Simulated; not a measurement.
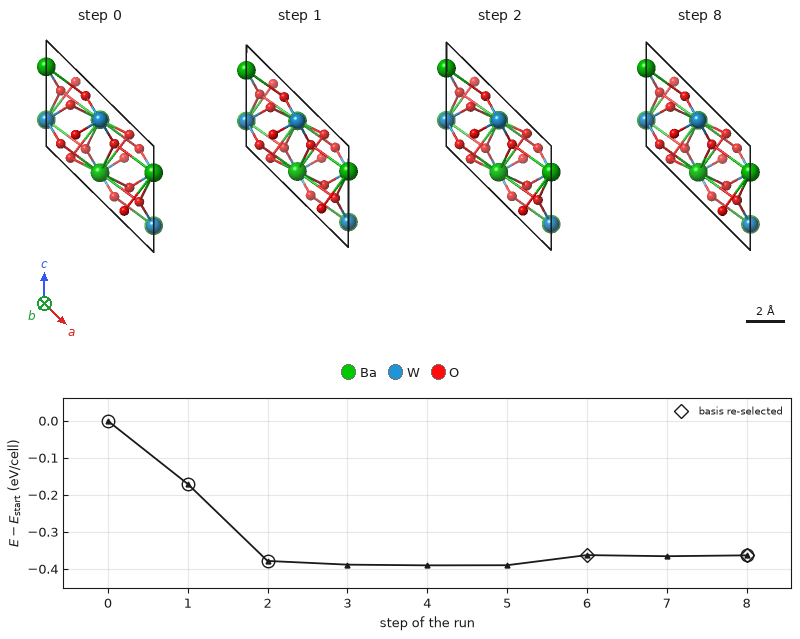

Frames of a relaxation of solid BaWO4 (built on the database structure type), marked on the history of the run. The picture is a ball-and-stick view of the conventional cell (2 times the calculation's cell), seen along the b axis. Lengths and directions refer to the drawn axes.

Method: DFT, PBEsol, plane waves, PAW. Set-up: plane-wave cutoff 420 eV; k-point mesh 4 × 4 × 6; occupations fermi dirac; smearing width 0.03 eV; no spin polarisation; cell and atoms relaxed; force threshold 0.01 eV/Å; at most 120 steps.

Q: What happens along the run?

A: The largest moves relative to the cell, 0.080 Å, are those of O atoms. By element the largest moves are O 0.080 Å, W 0.049 Å, Ba 0.016 Å. Cell: a 8.123 → 7.928 Å (−2.4 %), b 12.732 → 12.554 Å (−1.4 %), c 5.708 → 5.606 Å (−1.8 %), β 134.6° → 135.0°. Volume −6.1 %. Some distances before and after: Ba–O 2.803 → 2.715 Å, Ba–O 2.801 → 2.758 Å, O–W 1.827 → 1.787 Å. Among the angles between lasting bonds that change: Ba–O–W 134.4° → 137.4°, O–W–O 114.2° → 112.1°. The space group (tolerance 0.01 Å) goes from C2/c (No. 15) to I4_1/a (No. 88). Over 6 accepted moves (8 points after the start) the energy falls by 0.363 eV per cell of the calculation. Largest force component: 1.1 eV/Å at the start, 0.001 eV/Å at the end. The pressure goes from −8.06 to −0.02 GPa. The SCF was repeated twice at an unchanged geometry on a basis and grid sized afresh for the cell, which shifted the energy by 27.4 meV per cell of the calculation at most. Energy changes below include the shifts from bases selected anew. From step 0 to 1: O atoms move most (0.07 Å), volume −12.5 %, energy −0.170 eV per cell of the calculation. From step 1 to 2: O atoms move most (0.05 Å), volume +8.6 %, energy −0.208 eV per cell of the calculation. From step 2 to 8: O atoms move most (0.02 Å), volume −1.2 %, energy +15.1 meV per cell of the calculation.

```json
{"step": "0", "E − E(0), meV/atom": "0.00", "largest force component, eV/Å": "1.1077", "pressure, GPa": "-8.06", "volume, Å³/atom": "17.514", "note": ""}
{"step": "1", "E − E(0), meV/atom": "-14.20", "largest force component, eV/Å": "0.3238", "pressure, GPa": "5.04", "volume, Å³/atom": "15.331", "note": ""}
{"step": "2", "E − E(0), meV/atom": "-31.53", "largest force component, eV/Å": "0.1179", "pressure, GPa": "-0.80", "volume, Å³/atom": "16.644", "note": ""}
{"step": "3", "E − E(0), meV/atom": "-32.36", "largest force component, eV/Å": "0.0611", "pressure, GPa": "-0.07", "volume, Å³/atom": "16.508", "note": ""}
{"step": "4", "E − E(0), meV/atom": "-32.52", "largest force component, eV/Å": "0.0291", "pressure, GPa": "0.07", "volume, Å³/atom": "16.486", "note": ""}
{"step": "5", "E − E(0), meV/atom": "-32.49", "largest force component, eV/Å": "0.0027", "pressure, GPa": "0.00", "volume, Å³/atom": "16.502", "note": ""}
{"step": "6", "E − E(0), meV/atom": "-30.21", "largest force component, eV/Å": "0.0026", "pressure, GPa": "-0.26", "volume, Å³/atom": "16.502", "note": "same geometry, new basis"}
{"step": "7", "E − E(0), meV/atom": "-30.46", "largest force component, eV/Å": "0.0010", "pressure, GPa": "-0.01", "volume, Å³/atom": "16.440", "note": ""}
{"step": "8", "E − E(0), meV/atom": "-30.27", "largest force component, eV/Å": "0.0010", "pressure, GPa": "-0.02", "volume, Å³/atom": "16.440", "note": "same geometry, new basis"}
```

Cost: the PBEsol relaxation behind this (12 atoms in its input) took 68 s of wall time on 4 threads of Arm Neoverse V1, with a peak memory of 0.86 GiB. The command was `dft run input.yaml --threads 4 --pin off --max-ram 4608MiB --backend cpu --events-out ev --progress --plain --runs-dir out`. The host was shared, and the program was a development build.
